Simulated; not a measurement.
**Cr3Os: one candidate structure**

Where does Cr3Os go from the start given, structure reported for this formula (Pm-3n, No. 223)?

Program: an electronic-structure code. Level of theory: DFT PBE, scalar-relativistic, plane waves, PAW. These are calculated values, not measurements.

### 1 The structure to begin with

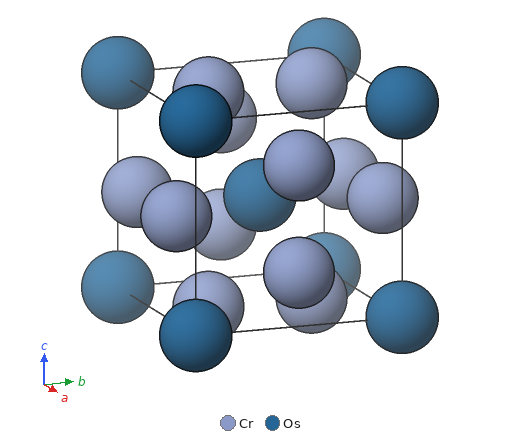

The starting structure, seen slightly off an axis (chromium light blue, osmium blue). Atoms on the faces are drawn again on the opposite ones.

As a file:

```
Cr Os
1.0
     4.67700    0.00000    0.00000
     0.00000    4.67700    0.00000
     0.00000    0.00000    4.67700
Cr Os
6 2
Direct
  0.25000 0.00000 0.50000
  0.50000 0.75000 0.00000
  0.75000 0.00000 0.50000
  0.50000 0.25000 0.00000
  0.00000 0.50000 0.75000
  0.00000 0.50000 0.25000
  0.00000 0.00000 0.00000
  0.50000 0.50000 0.50000
```

### 2 Quick check of gap, pressure and forces

Contents of input.yaml:

```yaml
crystal:
  lattice:
    - [4.677, 0.0, 0.0]
    - [0.0, 4.677, 0.0]
    - [0.0, 0.0, 4.677]
  atoms:
    - { symbol: Cr, position: [0.25, 0.0, 0.5], spin: 3.0 }
    - { symbol: Cr, position: [0.5, 0.75, 0.0], spin: 3.0 }
    - { symbol: Cr, position: [0.75, 0.0, 0.5], spin: 3.0 }
    - { symbol: Cr, position: [0.5, 0.25, 0.0], spin: 3.0 }
    - { symbol: Cr, position: [0.0, 0.5, 0.75], spin: 3.0 }
    - { symbol: Cr, position: [0.0, 0.5, 0.25], spin: 3.0 }
    - { symbol: Os, position: [0.0, 0.0, 0.0] }
    - { symbol: Os, position: [0.5, 0.5, 0.5] }
basis:
  ecutwfc: 420
kpoints:
  mp_grid: { grid: [4, 4, 4] }
hamiltonian:
  xc: pbe
scf:
  occupations: { method: gaussian, width: 0.1 }
  lower_state_search: "off"
output:
  forces: true
  stress: true
  eigenvalues: true
  populations: true
magnetization:
  spin_polarized: true
```

On the command line:

```console
$ dft run input.yaml --threads 1 --pin off --max-ram 2560MiB --backend cpu --events-out ev --progress --plain --runs-dir out
```

What it wrote (excerpt; [...] marks lines left out):

```text
[...]
SCF converged after 16 iterations
Magnetization: -0.0000 μB (58.0000 up, 58.0000 down)
Absolute magnetization: 0.0000 μB (∫|ρ↑−ρ↓|, with the PAW one-centre terms)
Spin contamination: 0.0000 ħ² per cell (⟨S²⟩ above its minimum at these occupations)
[...]
Free energy (F): -43035.244188 eV
[...]
E sigma→0 (E₀):  -43035.216289 eV
Entropy (-TS):   -0.055798 eV (-6.975 meV/atom)
Fermi energy:    20.136361 eV
[...]
--- Forces (eV/Å), atoms counted from 1 ---
  atom   1  Cr    -0.00000000     0.00000000     0.00000000
  atom   2  Cr    -0.00000000     0.00000000     0.00000000
  atom   3  Cr    -0.00000000    -0.00000000     0.00000000
  atom   4  Cr     0.00000000     0.00000000     0.00000000
  atom   5  Cr     0.00000000     0.00000000     0.00000000
  atom   6  Cr     0.00000000     0.00000000    -0.00000000
  atom   7  Os     0.00000000     0.00000000     0.00000000
  atom   8  Os     0.00000000    -0.00000000    -0.00000000
[...]
--- Stress (GPa, compression-positive) ---
       -5.636915       0.000000       0.000000
        0.000000      -5.636915       0.000000
        0.000000       0.000000      -5.636915
  P = ⅓ Tr σ = -5.6369 GPa (-56.369 kbar)
--- Band table (eV; the first three rows and the last of 20) ---
[...]
--- Löwdin populations: 8 sites ---
  site symbol       q [e]    m [muB]
     0     Cr     13.9557    -0.0000
     1     Cr     13.9557    -0.0000
     2     Cr     13.9557    -0.0000
     3     Cr     13.9557    -0.0000
     4     Cr     13.9557    -0.0000
     5     Cr     13.9557    -0.0000
     6     Os     15.6971    -0.0000
     7     Os     15.6971    -0.0000
  spilling = 0.007513 (of n_electrons = 116.000000)
```

Run time: 23 s. Hardware: 1 thread of Intel Xeon Platinum 8259CL at 2.50GHz (Skylake/Cascade Lake), shared host; peak memory 0.52 GiB.

Site by site:

```tsv
atom	Löwdin electrons
Cr1	13.96
Cr2	13.96
Cr3	13.96
Cr4	13.96
Cr5	13.96
Cr6	13.96
Os7	15.70
Os8	15.70
```

The Löwdin counts miss 0.87 of the 116 electrons, which the atomic orbitals do not span, so they are no charges.

From the probe: pressure -5.6 GPa, largest force 0.00 eV/Å, gap on this mesh none (metal). With stress or forces this large, a rough relaxation on a coarse mesh goes ahead of the careful one.

### 3 Coarse relaxation

Contents of input.yaml:

```yaml
crystal:
  lattice:
    - [4.677, 0.0, 0.0]
    - [0.0, 4.677, 0.0]
    - [0.0, 0.0, 4.677]
  atoms:
    - { symbol: Cr, position: [0.25, 0.0, 0.5] }
    - { symbol: Cr, position: [0.5, 0.75, 0.0] }
    - { symbol: Cr, position: [0.75, 0.0, 0.5] }
    - { symbol: Cr, position: [0.5, 0.25, 0.0] }
    - { symbol: Cr, position: [0.0, 0.5, 0.75] }
    - { symbol: Cr, position: [0.0, 0.5, 0.25] }
    - { symbol: Os, position: [0.0, 0.0, 0.0] }
    - { symbol: Os, position: [0.5, 0.5, 0.5] }
basis:
  ecutwfc: 420
kpoints:
  mp_grid: { grid: [4, 4, 4] }
hamiltonian:
  xc: pbe
scf:
  occupations: { method: gaussian, width: 0.1 }
  lower_state_search: "off"
output:
  forces: true
  stress: true
  eigenvalues: true
relax:
  adjacent_minimum: "off"
  f_tol: 0.04
  max_steps: 70
  cell: { stress_tol: 0.4 }
```

On the command line:

```console
$ dft run input.yaml --threads 1 --pin off --max-ram 2560MiB --backend cpu --events-out ev --progress --plain --runs-dir out
```

What it wrote:

```text
Warning: RAYON_NUM_THREADS=1 ignored (pool sized by the plan → 1); use --threads N
Engine: dft, x86_64-unknown-linux-gnu
Pseudopotentials: kind: paw
Pseudopotential: Cr, paw, valence charge 14, recommended cutoff 420 eV (normal), Cr.paw
Pseudopotential: Os, paw, valence charge 16, recommended cutoff 420 eV (normal), Os.paw
Functional definition: PBE
  parameter kappa = 0.804
  parameter beta = 0.06672455060314922
  exchange = pbe_x(kappa = kappa, mu = beta*pi^2/3)
  correlation = pbe_c(beta = beta)
Crystal: 8 atoms, lattice volume = 102.306 Å³
Basis set: ecut = 420 eV, 2007 PW (Γ), exchange–correlation on 64×64×64 points (8 copies of the dense FFT grid, shifted against one another)
Bands: 70, of which v1, the nominal top of the filled ones, is band 58 counted from 1 (57 counted from 0)
Symmetry: 48 space group operations
Space group: Pm-3n (ITA 223), of the structure as read, at distance tolerance 4.7e-5 Å
k-points: 10 of 64
Non-local potential: Cr, projectors of the file, l = 0: 3, l = 1: 2, l = 2: 3, l = 3: 1
Non-local potential: Os, projectors of the file, l = 0: 3, l = 1: 2, l = 2: 2, l = 3: 1
PAW form: soft (Blöchl's): semilocal exchange-correlation on the pseudo side does not see the compensation charge
PAW one-centre angular grid: Cr, 590 points (default); XC on 64 Gauss nodes
PAW one-centre angular grid: Os, 590 points (default); XC on 64 Gauss nodes
Initial density: superposition of atomic densities (neutral atoms: chi_scale 0, normalization atom), corrected by the library's trained network
Initial wavefunctions: pseudopotential atomic-orbital guess
Functional: x = pbe(κ = 0.804, μ = 0.2195149727645171), c = pbe(β = 0.06672455060314922)
SCF iter   1: F=—  HF=-43035.246320 eV  |F-HF|=—  |Δ(HF+E_count)|=         —  Δρ=6.39e-3  dr2=2.08e-2  ethr=1.77e-3  ⟨swp⟩=4.3  Hψ=2117  notcnv=0
preconditioner: auto → Kerker (q_TF=auto, 2.786 Å⁻¹)  [metal: Δε(μ)=0.033 eV  Ē_g=3.782 eV  σ=0.100 eV  W_gap=0.18  n_scr=32 (ndim 8)  ℏωp=26.5 eV  f_vac=0.000  D(μ)=10.79/eV (n_scr^D=146)]
SCF iter   2: F=—  HF=-43035.244272 eV  |F-HF|=—  |Δ(HF+E_count)|=   2.05e-3  Δρ=3.17e-3  dr2=4.91e-3  ethr=1.79e-5  ⟨swp⟩=2.0  Hψ=953  notcnv=0
SCF iter   3: F=—  HF=-43035.243871 eV  |F-HF|=—  |Δ(HF+E_count)|=   4.01e-4  Δρ=6.16e-4  dr2=2.78e-4  ethr=4.23e-6  ⟨swp⟩=2.1  Hψ=889  notcnv=0
SCF iter   4: F=—  HF=-43035.243822 eV  |F-HF|=—  |Δ(HF+E_count)|=   4.91e-5  Δρ=1.94e-4  dr2=3.05e-5  ethr=2.40e-7  ⟨swp⟩=2.0  Hψ=907  notcnv=0
SCF iter   5: F=—  HF=-43035.244188 eV  |F-HF|=—  |Δ(HF+E_count)|=   3.66e-4  Δρ=7.02e-5  dr2=4.36e-6  ethr=2.63e-8  ⟨swp⟩=2.1  Hψ=1047  notcnv=0
SCF iter   6: F=—  HF=-43035.244188 eV  |F-HF|=—  |Δ(HF+E_count)|=   5.68e-7  Δρ=1.48e-5  dr2=1.80e-7  ethr=3.76e-9  ⟨swp⟩=2.0  Hψ=831  notcnv=0
SCF iter   7: F=-43035.244188 eV  HF=-43035.244188 eV  |F-HF|=1.14e-8  |Δ(HF+E_count)|=   2.95e-8  Δρ=5.42e-6  dr2=2.35e-8  ethr=8.62e-11  ⟨swp⟩=7.0  Hψ=2212  notcnv=0
SCF 1 converged in 7 iterations: F = -43035.244188 eV  dr2 = 2.35e-8
relax step   1: F+E_penalty+E_count = -43035.24418760 eV  Δ(F+E_penalty+E_count) = +0.000e0 eV  max|allowed force component| = 3.383e-17 eV/Å  Δτ_max = 0.0000 Å  P = -5.637 GPa  Ω = 102.306 Å³  (7 SCF iters, dr2 threshold 1.00e-7 eV, accepted)
Crystal: 8 atoms, lattice volume = 99.514 Å³
Basis set: ecut = 420 eV, 1935 PW (Γ), exchange–correlation on 64×64×64 points (8 copies of the dense FFT grid, shifted against one another)
Initial density: handed on by an earlier stage of this run
Initial wavefunctions: those handed on with the density
iter 1 solved again at ethr=1.22e-5 eV; its pass at ethr=3.10e-3 eV (dr2=1.41e-2 eV) is discarded
SCF iter   1: F=—  HF=-43035.280653 eV  |F-HF|=—  |Δ(HF+E_count)|=         —  Δρ=3.73e-3  dr2=1.38e-2  ethr=1.22e-5  ⟨swp⟩=1.3  Hψ=2970  notcnv=0
preconditioner: auto → Kerker (q_TF=auto, 2.799 Å⁻¹)  [metal: Δε(μ)=0.009 eV  Ē_g=3.920 eV  σ=0.100 eV  W_gap=0.05  n_scr=32 (ndim 8)  ℏωp=26.8 eV  f_vac=0.000  D(μ)=10.74/eV (n_scr^D=146)]
SCF iter   2: F=—  HF=-43035.278749 eV  |F-HF|=—  |Δ(HF+E_count)|=   1.90e-3  Δρ=1.32e-3  dr2=1.04e-3  ethr=1.19e-5  ⟨swp⟩=2.0  Hψ=913  notcnv=0
SCF iter   3: F=—  HF=-43035.278843 eV  |F-HF|=—  |Δ(HF+E_count)|=   9.43e-5  Δρ=6.01e-4  dr2=1.79e-4  ethr=8.99e-7  ⟨swp⟩=2.0  Hψ=909  notcnv=0
SCF iter   4: F=—  HF=-43035.279264 eV  |F-HF|=—  |Δ(HF+E_count)|=   4.21e-4  Δρ=1.49e-4  dr2=1.69e-5  ethr=1.54e-7  ⟨swp⟩=2.2  Hψ=1272  notcnv=0
iter 5 did not close the SCF: its close was put off for the readings that it lacked (scf_convergence_deferred on its scf_iter line)
SCF iter   5: F=-43035.279262 eV  HF=-43035.279262 eV  |F-HF|=1.81e-7  |Δ(HF+E_count)|=   2.18e-6  Δρ=2.17e-5  dr2=4.05e-7  ethr=1.45e-8  ⟨swp⟩=2.1  Hψ=948  notcnv=0
SCF iter   6: F=-43035.279262 eV  HF=-43035.279262 eV  |F-HF|=1.22e-8  |Δ(HF+E_count)|=   1.66e-8  Δρ=4.91e-6  dr2=1.81e-8  ethr=3.49e-10  ⟨swp⟩=2.7  Hψ=2238  notcnv=0
SCF 2 converged in 6 iterations: F = -43035.279262 eV  dr2 = 1.81e-8
relax step   2: F+E_penalty+E_count = -43035.27926202 eV  Δ(F+E_penalty+E_count) = -3.507e-2 eV  max|allowed force component| = 5.580e-17 eV/Å  Δτ_max = 0.0000 Å  P = +1.986 GPa  Ω = 99.514 Å³  energy of the carried Pulay correction = +1.600e-3 eV  (6 SCF iters, dr2 threshold 8.00e-7 eV, accepted)
Crystal: 8 atoms, lattice volume = 100.226 Å³
iter 1 solved again at ethr=7.29e-7 eV; its pass at ethr=3.10e-3 eV (dr2=8.46e-4 eV) is discarded
SCF iter   1: F=—  HF=-43035.282848 eV  |F-HF|=—  |Δ(HF+E_count)|=         —  Δρ=9.40e-4  dr2=8.91e-4  ethr=7.29e-7  ⟨swp⟩=2.1  Hψ=2939  notcnv=0
preconditioner: auto → Kerker (q_TF=auto, 2.796 Å⁻¹)  [metal: Δε(μ)=0.079 eV  Ē_g=3.871 eV  σ=0.100 eV  W_gap=0.37  n_scr=32 (ndim 8)  ℏωp=26.7 eV  f_vac=0.000  D(μ)=10.84/eV (n_scr^D=146)]
SCF iter   2: F=—  HF=-43035.282741 eV  |F-HF|=—  |Δ(HF+E_count)|=   1.07e-4  Δρ=3.37e-4  dr2=6.63e-5  ethr=7.29e-7  ⟨swp⟩=2.0  Hψ=916  notcnv=0
SCF iter   3: F=—  HF=-43035.283077 eV  |F-HF|=—  |Δ(HF+E_count)|=   3.37e-4  Δρ=1.55e-4  dr2=1.20e-5  ethr=5.72e-8  ⟨swp⟩=2.0  Hψ=906  notcnv=0
SCF iter   4: F=—  HF=-43035.283083 eV  |F-HF|=—  |Δ(HF+E_count)|=   5.23e-6  Δρ=4.08e-5  dr2=1.27e-6  ethr=1.04e-8  ⟨swp⟩=2.0  Hψ=1264  notcnv=0
iter 5 did not close the SCF: its close was put off for the readings that it lacked (scf_convergence_deferred on its scf_iter line)
SCF iter   5: F=-43035.283082 eV  HF=-43035.283082 eV  |F-HF|=9.79e-9  |Δ(HF+E_count)|=   1.71e-7  Δρ=5.56e-6  dr2=2.59e-8  ethr=1.09e-9  ⟨swp⟩=2.1  Hψ=960  notcnv=0
SCF iter   6: F=-43035.283082 eV  HF=-43035.283082 eV  |F-HF|=7.49e-10  |Δ(HF+E_count)|=   2.35e-9  Δρ=1.20e-6  dr2=1.34e-9  ethr=2.24e-11  ⟨swp⟩=1.5  Hψ=1780  notcnv=0
SCF 3 converged in 6 iterations: F = -43035.283082 eV  dr2 = 1.34e-9
relax step   3: F+E_penalty+E_count = -43035.28308239 eV  Δ(F+E_penalty+E_count) = -3.820e-3 eV  max|allowed force component| = 3.571e-17 eV/Å  Δτ_max = 0.0000 Å  P = -0.069 GPa  Ω = 100.226 Å³  energy of the carried Pulay correction = +1.188e-3 eV  (6 SCF iters, dr2 threshold 8.00e-7 eV, accepted)
Initial wavefunctions: pseudopotential atomic-orbital guess (no wavefunctions were taken with the density)
iter 1 solved again at ethr=1.66e-7 eV; its pass at ethr=3.10e-3 eV (dr2=1.93e-4 eV) is discarded
SCF iter   1: F=—  HF=-43035.281456 eV  |F-HF|=—  |Δ(HF+E_count)|=         —  Δρ=4.83e-5  dr2=3.25e-7  ethr=1.66e-7  ⟨swp⟩=3.0  Hψ=3763  notcnv=0
preconditioner: auto → Kerker (q_TF=auto, 2.796 Å⁻¹)  [metal: Δε(μ)=0.078 eV  Ē_g=3.875 eV  σ=0.100 eV  W_gap=0.36  n_scr=32 (ndim 8)  ℏωp=26.7 eV  f_vac=0.000  D(μ)=10.84/eV (n_scr^D=146)]
SCF iter   2: F=—  HF=-43035.281788 eV  |F-HF|=—  |Δ(HF+E_count)|=   3.32e-4  Δρ=2.59e-5  dr2=1.07e-7  ethr=2.80e-10  ⟨swp⟩=2.0  Hψ=1275  notcnv=0
SCF iter   3: F=—  HF=-43035.281788 eV  |F-HF|=—  |Δ(HF+E_count)|=   6.73e-8  Δρ=4.18e-6  dr2=9.74e-9  ethr=9.24e-11  ⟨swp⟩=2.0  Hψ=1268  notcnv=0
iter 4 did not close the SCF: its close was put off for the readings that it lacked (scf_convergence_deferred on its scf_iter line)
SCF iter   4: F=-43035.281788 eV  HF=-43035.281788 eV  |F-HF|=7.28e-12  |Δ(HF+E_count)|=  2.04e-10  Δρ=8.41e-7  dr2=3.49e-10  ethr=8.40e-12  ⟨swp⟩=2.2  Hψ=1009  notcnv=0
iter 5 did not close the SCF: its close was put off for the readings that it lacked (scf_convergence_deferred on its scf_iter line)
SCF iter   5: F=-43035.281788 eV  HF=-43035.281788 eV  |F-HF|=2.91e-11  |Δ(HF+E_count)|=  1.53e-10  Δρ=2.21e-7  dr2=4.00e-11  ethr=1.00e-12  ⟨swp⟩=1.0  Hψ=700  notcnv=0
SCF iter   6: F=-43035.281788 eV  HF=-43035.281788 eV  |F-HF|=0.00e0  |Δ(HF+E_count)|=  7.28e-12  Δρ=5.93e-8  dr2=2.06e-12  ethr=1.00e-12  ⟨swp⟩=1.0  Hψ=1440  notcnv=0
SCF 4 converged in 6 iterations: F = -43035.281788 eV  dr2 = 2.06e-12
relax step   4: F+E_penalty+E_count = -43035.28178822 eV  Δ(F+E_penalty+E_count) = +1.294e-3 eV  max|allowed force component| = 4.568e-17 eV/Å  Δτ_max = 0.0000 Å  P = -0.063 GPa  Ω = 100.226 Å³  stress off target by 6.25e-2 GPa  SCF on the basis re-selected at this cell (its energy is not comparable with the rows above)  (6 SCF iters)
basis re-selected at this cell: Δ(F+E_penalty+E_count) = +1.294e-3 eV, ΔP = +0.007 GPa vs the last step (what re-selecting the basis moved, of the pressure what is left beyond the Pulay correction that the steps carried, after the strain that the cell walked since its last selection, with what the two solves' SCF thresholds leave and, on support functions, any second-order correction that the steps lacked; it is no measure of the basis error at this ecutwfc). This SCF's stress stands 6.25e-2 GPa from its target on what of the cell is left free (relax.cell.stress_tol is 4.00e-1 GPa) and its largest allowed force component is 4.57e-17 eV/Å (relax.f_tol is 4.00e-2 eV/Å): within both
SCF converged after 6 iterations
Free energy (F): -43035.281788 eV
Harris-Foulkes:  -43035.281788 eV  (|F-HF|=0.00e0)
Internal energy: -43035.227589 eV  (E = F + TS)
E sigma→0 (E₀):  -43035.254688 eV
Entropy (-TS):   -0.054200 eV (-6.775 meV/atom)
Fermi energy:    20.630854 eV
--- Per-component energies (eV) ---
  E_band       = -1066.672141
  E_kinetic    = 3179.341325
  E_local      = -8907.594417  (includes V_loc(G=0)·N_el)
  E_nonlocal   = 467.995956
  E_hartree    = 3842.849852
  E_xc         = -1373.484227
  E_vxc        = -1639.955565  (∫ρ·V_xc dr)
  E_paw        = -25191.461621  (= ΣΔE_a)
  E_vpaw       = -1852.160986  (= ΣTr[D̂ρ^β])
  E_aug_tail   = 0.001759  (compensation charges beyond the density's cutoff)
  E_ewald      = -15052.876216
  E_smearing   = -0.054200  (= −TS)
  E_closure    = 0.000000  (closes the sum)
  Σ components = -43035.281788   (vs F -43035.281788, Δ=0.00e0)
--- Forces (eV/Å), atoms counted from 1 ---
  atom   1  Cr    -0.00000000     0.00000000     0.00000000
  atom   2  Cr    -0.00000000    -0.00000000     0.00000000
  atom   3  Cr    -0.00000000    -0.00000000    -0.00000000
  atom   4  Cr     0.00000000     0.00000000    -0.00000000
  atom   5  Cr     0.00000000    -0.00000000    -0.00000000
  atom   6  Cr    -0.00000000     0.00000000     0.00000000
  atom   7  Os     0.00000000     0.00000000     0.00000000
  atom   8  Os     0.00000000    -0.00000000     0.00000000
  max |Σ_I F_I| component: 5.78e-17 eV/Å
--- Stress (GPa, compression-positive) ---
       -0.062510       0.000000      -0.000000
        0.000000      -0.062510      -0.000000
       -0.000000      -0.000000      -0.062510
  P = ⅓ Tr σ = -0.0625 GPa (-0.625 kbar)
--- Band table (eV; the first three rows and the last of 10) ---
  k-point 0: bands = ["-65.6243", "-65.6238", "-51.2712", "-51.2231", "-51.2231", "-51.0721", "-51.0721", "-51.0721", "-25.1260", "-25.1260", "-25.1260", "-25.0999", "-25.0999", "-25.0999", "-22.9862", "-22.9862", "-22.8977", "-22.6667", "-22.6667", "-22.6667", "-22.5259", "-22.5259", "-22.5259", "-22.4870", "-22.4870", "-22.4870", "-22.4647", "-22.4647", "-22.4647", "-21.9178", "-21.9178", "-21.9178", "11.9228", "15.5398", "15.5398", "16.0580", "16.5091", "16.5091", "16.5091", "17.3011", "17.3011", "17.4423", "17.4423", "17.4423", "18.0102", "18.3906", "18.3906", "18.3906", "18.5198", "18.6170", "18.6170", "18.6170", "18.9081", "18.9081", "18.9081", "19.0900", "19.0900", "21.0041", "21.0041", "21.0041", "21.0792", "21.0792", "21.0792", "21.2392", "21.2392", "21.6992", "21.6992", "22.3895", "22.3895", "22.3895"]
  k-point 1: bands = ["-65.6242", "-65.6239", "-51.2604", "-51.2286", "-51.2051", "-51.0962", "-51.0721", "-51.0721", "-25.1251", "-25.1251", "-25.1098", "-25.1055", "-25.1055", "-25.0928", "-22.9716", "-22.9513", "-22.7986", "-22.6709", "-22.6709", "-22.6511", "-22.5335", "-22.5221", "-22.5221", "-22.5169", "-22.4759", "-22.4759", "-22.4737", "-22.4686", "-22.4686", "-22.0751", "-21.9186", "-21.9186", "12.4569", "15.2571", "15.6245", "15.8970", "16.2838", "16.2838", "16.6261", "16.7092", "17.1535", "17.4336", "17.4336", "17.6377", "18.1072", "18.1072", "18.1152", "18.2193", "18.5019", "18.5019", "18.5846", "18.5906", "19.0478", "19.4034", "19.6284", "19.6284", "19.6700", "20.1438", "20.8292", "20.8292", "20.9662", "21.3264", "21.4253", "21.4253", "21.5258", "21.5557", "22.3375", "22.3835", "22.3835", "22.4860"]
  k-point 2: bands = ["-65.6240", "-65.6240", "-51.2425", "-51.2425", "-51.1530", "-51.1530", "-51.0721", "-51.0721", "-25.1240", "-25.1240", "-25.1111", "-25.1111", "-25.0895", "-25.0895", "-22.9543", "-22.9543", "-22.6747", "-22.6747", "-22.6103", "-22.6103", "-22.5173", "-22.5173", "-22.4953", "-22.4953", "-22.4737", "-22.4737", "-22.4649", "-22.4649", "-22.4458", "-22.4458", "-21.9194", "-21.9194", "13.8425", "13.8425", "15.7435", "15.7435", "16.1314", "16.1314", "16.8943", "16.8943", "16.9915", "16.9915", "17.0671", "17.0671", "18.3002", "18.3002", "18.4818", "18.4818", "18.5496", "18.5496", "18.5942", "18.5942", "19.4531", "19.4531", "19.6769", "19.6769", "20.4932", "20.4932", "20.6313", "20.6313", "20.6365", "20.6365", "21.3480", "21.3480", "21.8470", "21.8470", "22.0239", "22.0239", "22.2346", "22.2346"]
  k-point 9: bands = ["-65.6240", "-65.6240", "-51.1564", "-51.1564", "-51.1564", "-51.1564", "-51.1564", "-51.1564", "-25.0974", "-25.0974", "-25.0974", "-25.0974", "-25.0974", "-25.0974", "-22.6824", "-22.6824", "-22.5600", "-22.5600", "-22.5600", "-22.5600", "-22.5600", "-22.5600", "-22.4999", "-22.4999", "-22.4999", "-22.4999", "-22.4172", "-22.4172", "-22.4172", "-22.4172", "-22.4172", "-22.4172", "15.6602", "15.6602", "15.6602", "15.6602", "15.6602", "15.6602", "15.8352", "15.8352", "16.7769", "16.7769", "16.7769", "16.7769", "18.7410", "18.7410", "18.7410", "18.7410", "18.7410", "18.7410", "19.2258", "19.2258", "19.2258", "19.2258", "19.2258", "19.2258", "21.0120", "21.0120", "21.0120", "21.0120", "21.0120", "21.0120", "22.0043", "22.0043", "22.0043", "22.0043", "22.0043", "22.0043", "22.5594", "22.5594"]
--- Relaxed structure (3 steps of the walk, 3 accepted, 1 SCFs on fresh bases) ---
  F+E_penalty+E_count = -43035.28178822 eV   max|allowed force component| = 4.568e-17 eV/Å   (the final SCF, on the basis selected at the relaxed cell)
  cell:  # Å, volume = 100.2264 Å³
    - [4.645089640194947, -8.024708101613482e-36, -3.851859888774472e-34]
    - [-7.222237291452134e-35, 4.645089640194947, -3.209883240645393e-35]
    - [1.2839532962581572e-34, -3.209883240645393e-35, 4.645089640194947]
  atoms:
    - { symbol: Cr, position: [0.25, 3.418157616246122e-35, 0.5] }
    - { symbol: Cr, position: [0.5, 0.75, -1.39407212584156e-36] }
    - { symbol: Cr, position: [0.75, 4.369879932926415e-36, 0.5] }
    - { symbol: Cr, position: [0.5, 0.25, 8.471669072421762e-36] }
    - { symbol: Cr, position: [3.5119893939469965e-35, 0.5, 0.75] }
    - { symbol: Cr, position: [2.2251535854778676e-35, 0.5, 0.25] }
    - { symbol: Os, position: [-4.766654307204395e-35, -5.388624947964474e-36, -5.361815868621363e-37] }
    - { symbol: Os, position: [0.5, 0.5, 0.5] }
```

Wall time 29 s (1 thread of Intel Xeon Platinum 8259CL at 2.50GHz (Skylake/Cascade Lake), shared host); peak memory 0.47 GiB.

Step by step:

| step | energy from step 1 (eV/cell) | largest force component (eV/Å) | pressure (GPa) | volume (Å³) |
| --- | --- | --- | --- | --- |
| 1 | 0.0000 | 0.0000 | -5.64 | 102.31 |
| 2 | -0.0351 | 0.0000 | 1.99 | 99.51 |
| 3 | -0.0389 | 0.0000 | -0.07 | 100.23 |
| 4 | -0.0376 | 0.0000 | -0.06 | 100.23 |

Step 1 is the start. Step 4 repeats the geometry before it on a plane-wave basis chosen anew for that cell, so its energy need not be comparable with the rows above.

|  | before | after | change |
| --- | --- | --- | --- |
| a (Å) | 4.677 | 4.645 | -0.7 % |
| b (Å) | 4.677 | 4.645 | -0.7 % |
| c (Å) | 4.677 | 4.645 | -0.7 % |
| volume (Å³/atom) | 12.79 | 12.53 | -2.0 % |
| shortest distance (Å) | 2.338 | 2.323 | -0.7 % |
| space group (0.01 Å) | Pm-3n | Pm-3n | same |

Forces and stress were held to the start's 48 operations: a distortion of lower symmetry was not tested.

[end of part 1 of 2]
